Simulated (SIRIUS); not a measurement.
## Energy of TlCl along an even scaling of the cell

System: TlCl (2 atoms in the cell).
Method: Kohn-Sham DFT of a periodic cell, PBEsol, dojo-sr-pbesol-0.4.1-standard, no spin polarisation (SIRIUS 7.10.0).

The 7 runs differ only in the geometry, by an even scaling of the cell at fixed fractional positions. The structure derives from an entry of the Crystallography Open Database.

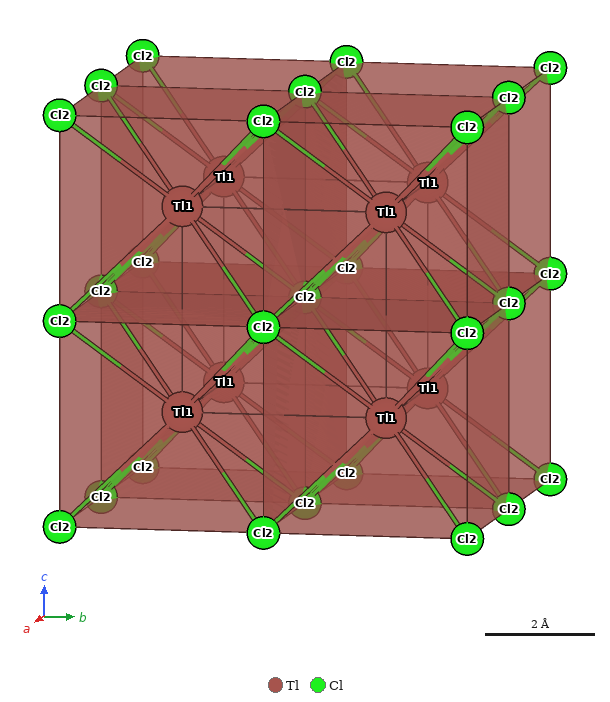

Figure 1. The structure of run 4 (polyhedral view of the cell of the calculation, seen slightly off an axis; polyhedra are completed across the faces of the cell; atoms are numbered from 1 in the order of the input). An atom can appear more than once, as a periodic image.

### Input of run 4
```
{
  "control": {
    "processing_unit": "cpu",
    "verbosity": 2,
    "num_bands_to_print": 17,
    "print_forces": true,
    "print_stress": true
  },
  "parameters": {
    "electronic_structure_method": "pseudopotential",
    "xc_functionals": ["XC_GGA_X_PBE_SOL", "XC_GGA_C_PBE_SOL"],
    "gk_cutoff": 7.9,
    "pw_cutoff": 15.8,
    "ngridk": [7, 7, 7],
    "shiftk": [0, 0, 0],
    "smearing": "fermi_dirac",
    "smearing_width": 0.0018374661,
    "num_bands": 17,
    "num_mag_dims": 0,
    "num_dft_iter": 100,
    "energy_tol": 1e-08,
    "density_tol": 1e-06
  },
  "iterative_solver": {
    "type": "davidson",
    "min_tolerance": 1e-09,
    "tolerance_scale": [0.1, 0.25]
  },
  "mixer": {
    "type": "anderson",
    "beta": 0.7,
    "max_history": 8
  },
  "settings": {
    "tol_ne": 1e-10,
    "pseudo_grid_cutoff": 6.5
  },
  "unit_cell": {
    "lattice_vectors": [
      [7.245209961815, 0.0, 0.0],
      [0.0, 7.245209961815, 0.0],
      [0.0, 0.0, 7.245209961815]
    ],
    "atom_coordinate_units": "lattice",
    "atom_types": ["Tl", "Cl"],
    "atom_files": {
      "Cl": "Cl.json",
      "Tl": "Tl.json"
    },
    "atoms": {
      "Tl": [
        [0.0, 0.0, 0.0]
      ],
      "Cl": [
        [0.5, 0.5, 0.5]
      ]
    }
  }
}
```

Command:
```bash
upf_to_json Cl.upf
upf_to_json Tl.upf
OMP_NUM_THREADS=1 sirius.scf --input=sirius.json --output=out.json --task=0
```

Run 6 differs from it as follows:
```diff
-      [7.245209961815, 0.0, 0.0],
-      [0.0, 7.245209961815, 0.0],
-      [0.0, 0.0, 7.245209961815]
+      [7.340552605377, 0.0, 0.0],
+      [0.0, 7.340552605377, 0.0],
+      [0.0, 0.0, 7.340552605377]
```

### Results, with one run withheld

| run | volume per atom (Å³) | free energy per atom, from the lowest run given (meV) | pressure (GPa) | gap on the mesh (eV) |
| --- | --- | --- | --- | --- |
| 1 | 26.488 | 0.00 | 0.29 | 2.34 |
| 2 | 27.052 | 0.07 | −0.34 | 2.37 |
| 3 | 27.615 | 2.23 | −0.90 | 2.40 |
| 4 | 28.179 | 6.22 | −1.38 | 2.42 |
| 5 | 28.743 | 11.81 | −1.81 | 2.45 |
| 6 | 29.306 | ? | ? | ? |
| 7 | 29.870 | 27.02 | −2.51 | 2.49 |

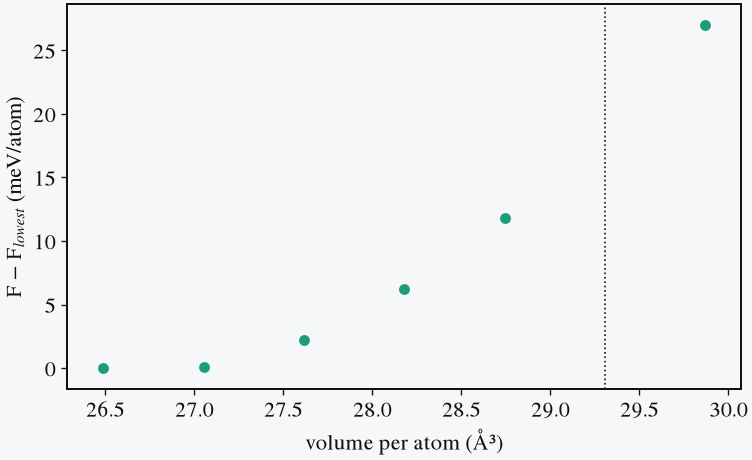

Figure 2. Free energy per atom of the runs given; the dotted line marks run 6.

Estimate the energy of run 6 from the others.

A cubic polynomial in V^(−2/3) (the Birch–Murnaghan form), fitted to the 6 runs given, misses them by under 0.01 meV per atom. With x = V^(−2/3) − 0.10857 Å⁻², it reads F = 4.4181 − 2854.9 x + 4.289e+05 x² + 2.4946e+06 x³ (meV per atom). At run 6 it gives 18.80 meV per atom, and the run itself gives 18.80. The slope of the fit gives a pressure −dF/dV of −2.17 GPa there, and the run prints −2.18 GPa. The fit has its minimum at 26.748 Å³ per atom, where V d²F/dV² gives 30.2 GPa: the bulk modulus at this level, since symmetry fixes the shape and the positions. The gap on the mesh goes, without turning, from 2.34 eV in run 1 to 2.49 eV in run 7; run 6 has 2.47 eV. These are gaps of this functional on this mesh, which can miss the band edges; they aren't the measured gap.

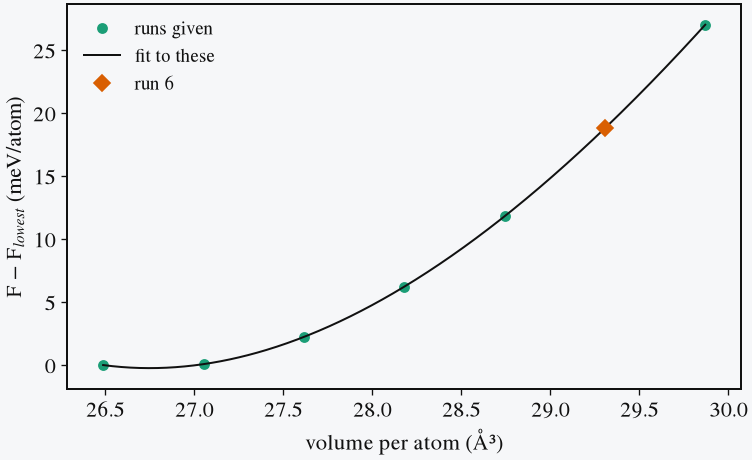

Figure 3. The fit and the withheld run.

### Some lines of the output (run 6)
```
[...]
[find] Total energy                   :     -77.11489155 (Ha),    -154.22978309 (Ry)
[find] Free energy (E-TS)             :     -77.11489155 (Ha),    -154.22978309 (Ry)
[find] band gap (eV)                  :       2.47120426
[find] Efermi                         :       0.21268886
[find] Total energy                   :     -77.11489156 (Ha),    -154.22978312 (Ry)
[find] Free energy (E-TS)             :     -77.11489156 (Ha),    -154.22978312 (Ry)
[find] band gap (eV)                  :       2.47114295
[find] Efermi                         :       0.21269431
[find] Total energy                   :     -77.11489157 (Ha),    -154.22978313 (Ry)
[find] Free energy (E-TS)             :     -77.11489157 (Ha),    -154.22978313 (Ry)
[find] band gap (eV)                  :       2.47118057
[find] Efermi                         :       0.21269215
[find] band gap (eV)                  :       2.47117432
[find] Efermi                         :       0.21269256
```

Notes: Spin–orbit coupling is left out, which matters for Tl.

Time and hardware: 7 timed runs behind this (PBEsol single point; inputs of 2 atoms) needed 26 to 29 s of wall time each (median 27 s), on one thread of Arm Neoverse V1. The hosts were shared with other jobs, which can slow a run.
